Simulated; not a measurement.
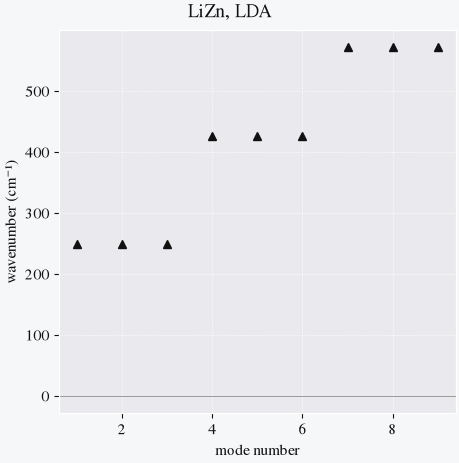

The plot gives the computed zone-centre optical phonon frequencies (the three acoustic modes are left out) for LiZn, space group Fd-3m (No. 227).

Structure:
```
Li Zn
1.0
     0.00000    2.72684    2.72684
     2.72684    0.00000    2.72684
     2.72684    2.72684    0.00000
Li Zn
2 2
Direct
  0.50000 0.50000 0.50000
  0.75000 0.75000 0.75000
  0.00000 0.00000 0.00000
  0.25000 0.25000 0.25000
```

Computed with an electronic-structure code: harmonic phonon frequencies at the zone centre with atoms at rest in the given cell, without the long-range term of polar modes, the three translations left out, imaginary frequencies are negative; plane waves with PAW datasets, Γ-centred k mesh. Level: LDA, no spin polarisation.

wave cutoff 420 eV; k mesh 14×14×14; occupations Fermi–Dirac; smearing width 0.15 eV; pressure 25 GPa; phonon method linear response.

Question: Is the structure dynamically stable by these modes?

Answer: No frequency is imaginary, so the structure is stable to these displacements (zone-boundary modes weren't tested here).

Question: What is the highest frequency?

Answer: The highest mode lies at 571.1 cm⁻¹.

Caveats: metal sensitive to the k mesh.

The computed values:

```csv
frequency (cm⁻¹)
248.8
248.8
248.8
425.4
425.4
425.4
571.1
571.1
571.1
```

The LDA phonon run behind this took 50 s of wall time on one thread of Arm Neoverse V2, with a peak memory of 0.95 GiB. Command: `dft run input.yaml --threads 1 --pin off --max-ram 3072MiB --backend cpu --events-out ev --progress --plain --runs-dir out`. The host was shared, so the time is rough. The program was a development build.
